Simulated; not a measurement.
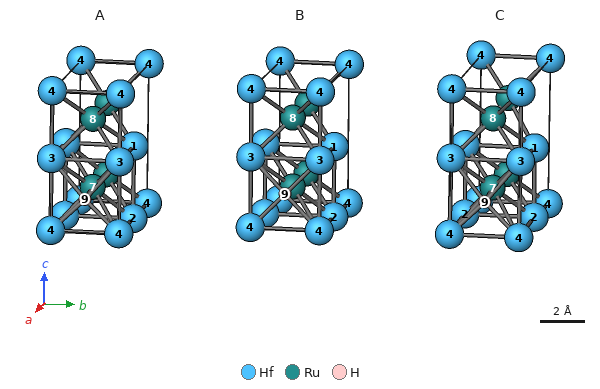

3 geometries from one relaxation of a crystal of Hf$_{4}$HRu$_{4}$ (set up in Pm) (coarse preliminary run), in shuffled order. Style: ball-and-stick. Shown: the cell of the calculation, reduced to other axes, slightly off an axis. Lengths and directions refer to the drawn axes.

Case: 1 H put on empty site 1 of 4 host cells, relaxed.

Theory: DFT PBE, scalar-relativistic, plane waves, PAW. Set-up: plane-wave cutoff 420 eV; k-point mesh 4 × 4 × 6; occupations gaussian; smearing width 0.1 eV; no spin polarisation; cell and atoms relaxed; force threshold 0.0325 eV/Å; at most 70 steps.

Question: Put them in the order of the run, from the start to the converged end.

Answer: C, A, B. They are steps 0, 1, 5, at +0.731 eV per cell of the calculation, +0.174 eV per cell of the calculation relative to the last. The largest move relative to the cell is that of the H atom, 0.17 Å along +c. Largest moves by element: H 0.17 Å, Hf 0.12 Å, Ru 0.10 Å. The volume changes by −5.6 %, with a 6.772 → 6.658 Å (−1.7 %), b 3.248 → 3.235 Å (−0.4 %), c 6.772 → 6.507 Å (−3.9 %), β 94.6° → 90.0°. Near-neighbour distances that change, for instance: Hf–Hf 3.529 → 3.217 Å, Hf–Ru 3.133 → 2.831 Å, H–Hf 2.546 → 2.314 Å, Hf–Hf 3.529 → 3.306 Å. Among the angles between lasting bonds that change: Ru–H–Ru 167.5° → 179.9°, Hf–H–Ru 78.5° → 89.9°, Hf–H–Ru 100.3° → 90.1°. The space group (tolerance 0.01 Å) goes from Pm (No. 6) to Pmmm (No. 47). Over 4 accepted moves (5 points after the start) the energy falls by 0.731 eV per cell of the calculation. The largest force component goes from 1 to 0.016 eV/Å. The pressure goes from −7.08 to 0.03 GPa. The SCF was repeated once at an unchanged geometry on a basis and grid sized afresh for the cell, which shifted the energy by 3.7 meV per cell of the calculation at most.

The PBE cell relaxation behind this (9 atoms in its input) took 6.1 min on 2 threads of Intel Xeon at 2.5 GHz (Skylake/Cascade Lake), with a peak memory of 0.8 GiB. The command was `dft run input.yaml --threads 2 --pin off --max-ram 5120MiB --backend cpu --events-out ev --progress --plain --runs-dir out`. The machine was shared, and the program was a development build.
